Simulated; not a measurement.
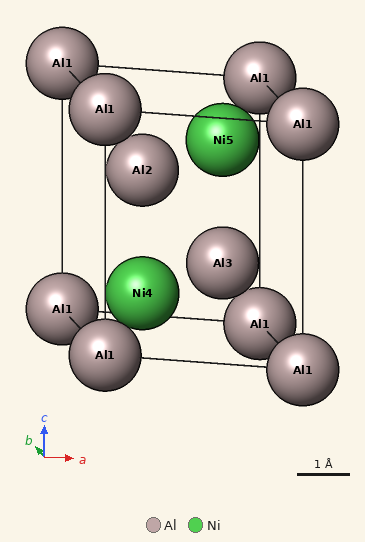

Fig. 1: The structure as given in the input (spheres-only view of the cell of the calculation, seen slightly off an axis; atoms are numbered from 1 in the order of the input). An atom can appear more than once, as a periodic image.

## Band-structure calculation, with input and output: Al$_{3}$Ni$_{2}$

- system: Al$_{3}$Ni$_{2}$ (P-3m1, 5 atoms in the cell)
- method: DFT PBE, scalar-relativistic, plane waves, PAW, no spin polarisation

The structure comes from a database or a generator, so it may or may not be a known phase. Figures and captions count atoms from 1; the log counts them from 0 in places.

The program's output:
```
scf.n_extra_bands = 12 over 23 filled bands (N_el = 45.0): the run solves 35 bands
Engine: dft, aarch64-unknown-linux-gnu
Pseudopotentials: kind: paw
Pseudopotential: Al, paw, valence charge 3, recommended cutoff 420 eV (normal), Al.paw
Pseudopotential: Ni, paw, valence charge 18, recommended cutoff 420 eV (normal), Ni.paw
Functional definition: PBE
  parameter kappa = 0.804
  parameter beta = 0.06672455060314922
  exchange = pbe_x(kappa = kappa, mu = beta*pi^2/3)
  correlation = pbe_c(beta = beta)
Crystal: 5 atoms, lattice volume = 69.435 Å³
Basis set: ecut = 420 eV, 1373 PW (Γ), exchange–correlation on 60×60×72 points (8 copies of the dense FFT grid, shifted against one another)
Bands: 35, of which v1, the nominal top of the filled ones, is band 23 counted from 1 (22 counted from 0)
Symmetry: 12 space group operations
Space group: P-3m1 (ITA 164), of the structure as read, at distance tolerance 4.1e-5 Å
k-points: 131 of 1152
Non-local potential: Al, projectors of the file, l = 0: 2, l = 1: 2, l = 2: 1
Non-local potential: Ni, projectors of the file, l = 0: 3, l = 1: 2, l = 2: 3, l = 3: 1
PAW form: soft (Blöchl's): semilocal exchange-correlation on the pseudo side does not see the compensation charge
PAW one-centre angular grid: Al, 110 points (default); XC on 64 Gauss nodes
PAW one-centre angular grid: Ni, 590 points (default); XC on 64 Gauss nodes
Initial density: superposition of atomic densities (neutral atoms: chi_scale 0, normalization atom), corrected by the library's trained network
Initial wavefunctions: pseudopotential atomic-orbital guess
Functional: x = pbe(κ = 0.804, μ = 0.2195149727645171), c = pbe(β = 0.06672455060314922)
SCF iter   1: F=—  HF=-13295.018251 eV  |F-HF|=—  |Δ(HF+E_count)|=         —  Δρ=2.13e-3  dr2=2.56e-3  ethr=1.77e-3  ⟨swp⟩=6.2  Hψ=21225  notcnv=0  defer=211
preconditioner: auto → Kerker (q_TF=auto, 2.538 Å⁻¹)  [metal: Δε(μ)=0.007 eV  Ē_g=9.698 eV  σ=0.100 eV  W_gap=0.04  n_scr=20 (ndim 8)  ℏωp=24.0 eV  f_vac=0.000  D(μ)=1.35/eV (n_scr^D=8)]
SCF iter   2: F=—  HF=-13295.017935 eV  |F-HF|=—  |Δ(HF+E_count)|=   3.16e-4  Δρ=1.15e-3  dr2=8.52e-4  ethr=5.69e-6  ⟨swp⟩=2.1  Hψ=8044  notcnv=0  defer=261
SCF iter   3: F=—  HF=-13295.017882 eV  |F-HF|=—  |Δ(HF+E_count)|=   5.26e-5  Δρ=4.71e-4  dr2=2.28e-4  ethr=1.89e-6  ⟨swp⟩=2.3  Hψ=5514  notcnv=0  defer=261
SCF iter   4: F=—  HF=-13295.017850 eV  |F-HF|=—  |Δ(HF+E_count)|=   3.18e-5  Δρ=1.96e-4  dr2=2.12e-5  ethr=5.07e-7  ⟨swp⟩=2.1  Hψ=5376  notcnv=0  defer=261
SCF iter   5: F=—  HF=-13295.017854 eV  |F-HF|=—  |Δ(HF+E_count)|=   3.62e-6  Δρ=9.05e-5  dr2=4.34e-6  ethr=4.70e-8  ⟨swp⟩=1.0  Hψ=3764  notcnv=0  defer=261
SCF iter   6: F=—  HF=-13295.017854 eV  |F-HF|=—  |Δ(HF+E_count)|=   4.08e-7  Δρ=1.78e-5  dr2=1.80e-7  ethr=9.65e-9  ⟨swp⟩=1.1  Hψ=3816  notcnv=0  defer=261
SCF iter   7: F=-13295.017854 eV  HF=-13295.017854 eV  |F-HF|=1.32e-8  |Δ(HF+E_count)|=   1.29e-8  Δρ=4.98e-6  dr2=2.08e-8  ethr=2.22e-10  ⟨swp⟩=9.5  Hψ=22810  notcnv=0
SCF 1 converged in 7 iterations: F = -13295.017854 eV  dr2 = 2.08e-8
  greatest PAW one-centre occupation: 1.000 electrons in one spin orbital (limit 2), on the Ni atom at site 4 (counted from 0), in its partial waves of l = 1
```

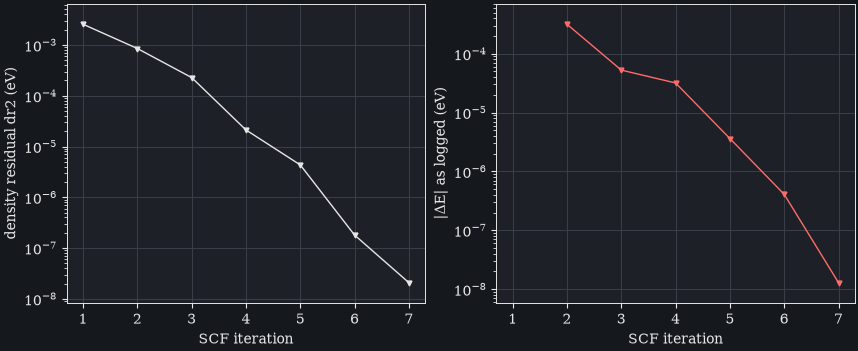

Fig. 2: Convergence of the self-consistent field: density residual dr2 and size of the energy change against the SCF iteration. The residual falls at every step.

```
NSCF: frozen V_eff on 129 k-points
NSCF: frozen V_eff on 238 k-points
SCF converged after 7 iterations
Free energy (F): -13295.017854 eV
Harris-Foulkes:  -13295.017854 eV  (|F-HF|=1.32e-8)
Internal energy: -13295.011075 eV  (E = F + TS)
E sigma→0 (E₀):  -13295.014464 eV
Entropy (-TS):   -0.006778 eV (-1.356 meV/atom)
Fermi energy:    10.987504 eV
--- Per-component energies (eV) ---
  E_band       = -774.150543
  E_kinetic    = 642.027419
  E_local      = -10298.146007  (includes V_loc(G=0)·N_el)
  E_nonlocal   = 1299.655890
  E_hartree    = 4478.482954
  E_xc         = -292.002604
  E_vxc        = -309.838316  (∫ρ·V_xc dr)
  E_paw        = -4663.167613  (= ΣΔE_a)
  E_vpaw       = -1064.800961  (= ΣTr[D̂ρ^β])
  E_aug_tail   = 0.000991  (compensation charges beyond the density's cutoff)
  E_ewald      = -4461.862106
  E_smearing   = -0.006778  (= −TS)
  E_closure    = 0.000000  (closes the sum)
  Σ components = -13295.017854   (vs F -13295.017854, Δ=0.00e0)
--- Forces (eV/Å), atoms counted from 1 ---
  atom   1  Al     0.00000000     0.00000000     0.00000000
  atom   2  Al    -0.00000000     0.00000000     0.00117393
  atom   3  Al     0.00000000    -0.00000000    -0.00117393
  atom   4  Ni     0.00000000    -0.00000000     0.00234415
  atom   5  Ni     0.00000000     0.00000000    -0.00234415
  max |Σ_I F_I| component: 1.39e-17 eV/Å
--- Stress (GPa, compression-positive) ---
        0.006306      -0.000000      -0.000000
        0.000000       0.006306      -0.000000
        0.000000      -0.000000       0.028272
  P = ⅓ Tr σ = 0.0136 GPa (0.136 kbar)
--- Band table (eV; the first three rows and the last of 131) ---
  k-point 0: bands = ["-92.3395", "-92.3351", "-52.7706", "-52.7577", "-52.7355", "-52.7355", "-52.7170", "-52.7170", "0.5895", "5.8645", "6.2223", "7.5351", "7.5351", "8.1163", "8.1163", "8.9427", "8.9427", "9.3131", "9.3883", "9.3883", "9.7467", "12.2201", "12.2201", "14.0726", "14.0726", "15.2008", "15.4823", "17.7489", "17.7557", "17.7557", "18.0979", "18.0979", "19.1877", "19.1877", "19.7682"]
  k-point 1: bands = ["-92.3395", "-92.3351", "-52.7706", "-52.7578", "-52.7355", "-52.7355", "-52.7170", "-52.7170", "0.6836", "5.0355", "6.8173", "7.5211", "7.5211", "8.1023", "8.1023", "8.9713", "8.9713", "9.1604", "9.3950", "9.3950", "10.3178", "12.3224", "12.3224", "14.1115", "14.1115", "15.1998", "15.5143", "16.9913", "16.9913", "17.5273", "17.5273", "17.5815", "19.1078", "19.9968", "19.9968"]
  k-point 2: bands = ["-92.3395", "-92.3351", "-52.7706", "-52.7578", "-52.7355", "-52.7355", "-52.7170", "-52.7170", "0.9611", "4.0175", "7.2481", "7.4890", "7.4890", "8.0684", "8.0684", "9.0527", "9.0527", "9.0661", "9.3958", "9.3958", "11.5289", "12.6259", "12.6259", "14.2111", "14.2111", "15.1749", "15.6369", "15.9809", "15.9809", "16.6320", "16.6320", "17.1720", "18.0647", "21.4133", "21.4133"]
  k-point 130: bands = ["-92.3373", "-92.3373", "-52.7669", "-52.7669", "-52.7384", "-52.7237", "-52.7237", "-52.7145", "5.2480", "5.4496", "5.4496", "5.8829", "5.8829", "6.7179", "8.3963", "8.3963", "8.5039", "9.1046", "9.2408", "9.2408", "9.4071", "9.6659", "9.6659", "10.8764", "16.7647", "17.6066", "17.6066", "18.8153", "18.8153", "19.2518", "19.2518", "19.4587", "19.5822", "19.6999", "19.6999"]
--- Löwdin populations: 5 sites ---
  site symbol       q [e]
     0     Al      3.2133
     1     Al      3.1782
     2     Al      3.1782
     3     Ni     17.5269
     4     Ni     17.5269
  spilling = 0.008370 (of n_electrons = 45.000000)
--- Bader charges: 5 sites ---
  site symbol  charge [e]  shift [e]
     0     Al      1.6339     0.0008
     1     Al      1.5091     0.0008
     2     Al      1.5091     0.0008
     3     Ni     -2.3260     0.0012
     4     Ni     -2.3260     0.0012
  estimated error of the sums over rays = 5.1e-4 e
```

File bader_charges.tsv:
```
# site	symbol	x_ang	y_ang	z_ang	partial_charge_e	electrons	volume_ang3	relative_density_drop	shared_charge_e	partial_wave_shift_e
# quadrature_error_electrons = 5.1e-4
0	Al	0.0000	0.0000	0.0000	1.63389	11.36611	7.75	-	1.63389	0.00082
1	Al	0.0000	2.3342	3.1763	1.50906	11.49094	8.93	-	1.50906	0.00077
2	Al	2.0215	1.1671	1.7287	1.50906	11.49094	8.93	-	1.50906	0.00077
3	Ni	0.0000	2.3342	0.7185	-2.32601	30.32601	21.91	-	-2.32601	0.00118
4	Ni	2.0215	1.1671	4.1865	-2.32600	30.32600	21.91	-	-2.32600	0.00118
```

File populations.tsv:
```
# site	symbol	l	j	q
# orbitals = lowdin
# n_electrons = 45.000000
# spilling = 0.008370
0	Al	0_3S	-	0.956264
0	Al	1_3P	-	2.257011
1	Al	0_3S	-	0.895595
1	Al	1_3P	-	2.282584
2	Al	0_3S	-	0.895595
2	Al	1_3P	-	2.282584
3	Ni	0_3S	-	1.980133
3	Ni	0_4S	-	0.556245
3	Ni	1_3P	-	5.993523
3	Ni	2_3D	-	8.996955
4	Ni	0_3S	-	1.980133
4	Ni	0_4S	-	0.556245
4	Ni	1_3P	-	5.993523
4	Ni	2_3D	-	8.996955
```

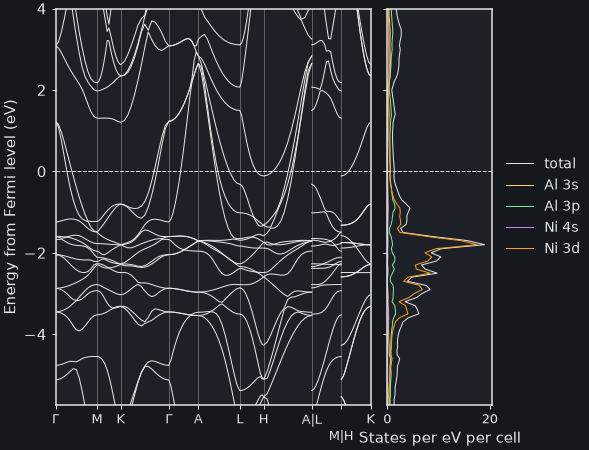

Fig. 3: Band structure along Γ–M–K–Γ–A–L–H–A|L–M|H–K and density of states (projected on Löwdin-orthogonalised atomic shells), with energies from the Fermi level. Bands cross the Fermi level: a metal at this level of theory.

The run was set up as follows.

The input:
```yaml
crystal:
  lattice:
    - [4.0429753888, 0.0, 0.0]
    - [-2.0214876944, 3.5013193935, 0.0]
    - [0.0, 0.0, 4.905042234]
  atoms:
    - { symbol: Al, position: [0.0, 0.0, 0.0] }
    - { symbol: Al, position: [0.3333333333, 0.6666666667, 0.6475590249] }
    - { symbol: Al, position: [0.6666666667, 0.3333333333, 0.3524409751] }
    - { symbol: Ni, position: [0.3333333333, 0.6666666667, 0.1464816918] }
    - { symbol: Ni, position: [0.6666666667, 0.3333333333, 0.8535183082] }
basis:
  ecutwfc: 420
kpoints:
  mp_grid: { grid: [12, 12, 8] }
  band_path:
    path:
      - [[0.0, 0.0, 0.0], [0.5, 0.0, 0.0], [0.33333333, 0.33333333, 0.0], [0.0, 0.0, 0.0], [0.0, 0.0, 0.5], [0.5, 0.0, 0.5], [0.33333333, 0.33333333, 0.5], [0.0, 0.0, 0.5]]
      - [[0.5, 0.0, 0.5], [0.5, 0.0, 0.0]]
      - [[0.33333333, 0.33333333, 0.5], [0.33333333, 0.33333333, 0.0]]
    npoints: 14
hamiltonian:
  xc: pbe
scf:
  occupations: { method: gaussian, width: 0.1 }
  n_extra_bands: 12
output:
  forces: true
  stress: true
  eigenvalues: true
  populations: true
  dos: { projected: true, de: 0.02, nscf_kmesh: { grid: [15, 15, 10] } }
  bader: true
```

Run as:
```bash
dft run input.yaml --threads 1 --pin off --max-ram 2560MiB --backend cpu --events-out ev --progress --plain --runs-dir out
```

Results in brief:

| quantity | value |
| --- | --- |
| outcome | converged |
| space group (tolerance 0.01 Å) | P-3m1 (164) |
| electrons treated | 45 |
| free energy | −13295.0179 eV |
| Fermi energy | 10.988 eV |
| gap on the k-point mesh | none (metallic) |
| pressure | 0.01 GPa |
| largest force (length of the vector) | 0.002 eV/Å |
| hardware | 1 thread of Arm Neoverse V1, 24 GiB of memory available, shared host |
| wall time | 1.8 min |
| peak memory | 0.59 GiB |

The run has no spin polarisation, so a magnetic state may lie lower.
